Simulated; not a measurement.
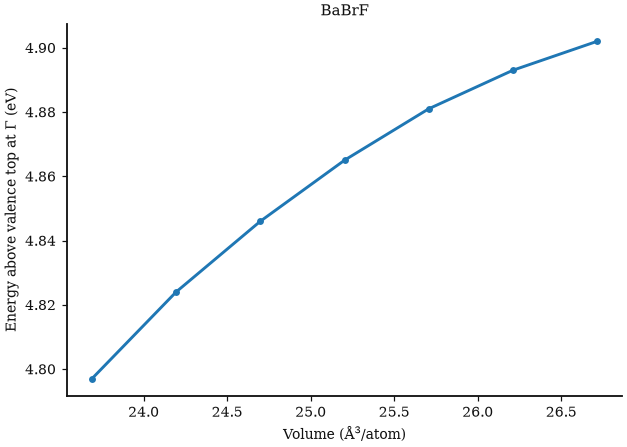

Lowest conduction level at Γ, counted from the valence-band top at Γ.

System: BaBrF, space group P4/nmm, 6 atoms in the cell. The cell is scaled at fixed shape and fractional positions. At 25.20 Å³/atom, a = 4.508 Å, c = 7.441 Å (tetragonal axes). Method: PBE, built-in PAW, no spin polarisation, no spin-orbit coupling, 5×5×3 k mesh, 420 eV cutoff, Fermi-Dirac smearing of 0.05 eV.

> How does this level move from 23.69 Å³/atom to 26.71 Å³/atom?

Γ rises by 0.10 eV.

> What is the deformation potential dE/d ln V?

A straight line against ln V has a slope of +0.9 eV at Γ.

The values:
| volume | Γ (eV) | pressure (GPa) |
| --- | --- | --- |
| 23.69 Å³/atom | 4.80 | 4.8 |
| 24.19 Å³/atom | 4.82 | 3.6 |
| 24.70 Å³/atom | 4.85 | 2.5 |
| 25.20 Å³/atom | 4.87 | 1.5 |
| 25.71 Å³/atom | 4.88 | 0.6 |
| 26.21 Å³/atom | 4.89 | −0.2 |
| 26.71 Å³/atom | 4.90 | −0.9 |

Spin-orbit coupling is left out, which matters for Br. LDA, GGA and most meta-GGA functionals understate gaps.

Cost: 7 timed runs behind this (PBE single point; inputs of 6 atoms) needed 2.7 to 3.8 s of wall time each (median 3.5 s), on one thread of Intel Xeon at 2.3 GHz. The hosts were shared, so the times are rough. The program was a development build.
